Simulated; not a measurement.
A structure file:

```
CELL_PARAMETERS angstrom
5.42731 0.00000 0.00000
0.00000 3.13346 0.00000
-1.80910 0.00000 5.95890
ATOMIC_POSITIONS crystal
Mo 0.01764 0.00000 0.98052
S 0.24367 0.00000 0.73101
S 0.75633 0.00000 0.26899
Mo 0.51764 0.50000 0.98052
S 0.74367 0.50000 0.73101
S 0.25633 0.50000 0.26899
```

Summarise the structure in words.

Answer. The stoichiometry is MoS₂. Space group: Cm (No. 8). Lattice: base-centred monoclinic. With Z = 2, the cell contains 2 Mo, 4 S. Mo is linked to six S in a distorted octahedral arrangement at 2.24 to 2.59 Å. The coordination shell of S holds three Mo in a trigonal pyramidal arrangement at 2.24 to 2.59 Å. Some metal-metal contacts may not be counted. The contacts within bonding distance build MoS2 layers parallel to (001).

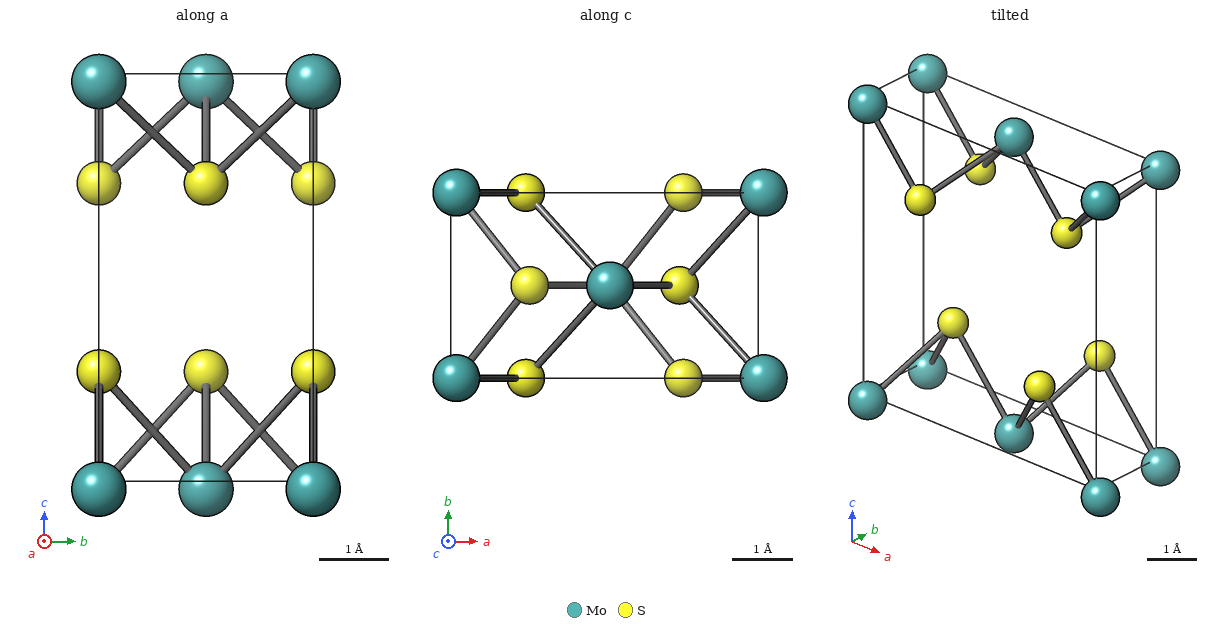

A ball-and-stick rendering, viewed along the a axis, along the c axis and slightly off an axis. The frame is the conventional unit cell; atoms at its boundary are shown with their periodic copies. Colours: molybdenum teal, sulfur yellow.

The initial geometry was a structure as deposited in the Crystallography Open Database. The cell was then strained or its atoms displaced on purpose. A calculation with the program used it as input.

At this level of theory the cell isn't at rest (force components up to 2.7 eV/Å), so its distances can differ from those at equilibrium, the more so the softer the solid.

Timing: the PBE+D3(BJ) single point behind this (3 atoms in its input) took 29 s (wall time) on one thread of AMD EPYC 9R45 (Zen 5), with a peak memory of 1.6 GiB. Launch command: `dft run input.yaml --threads 1 --pin off --max-ram 2560MiB --backend cpu --events-out ev --progress --plain --runs-dir out`. The host was shared, and the program was a development build.
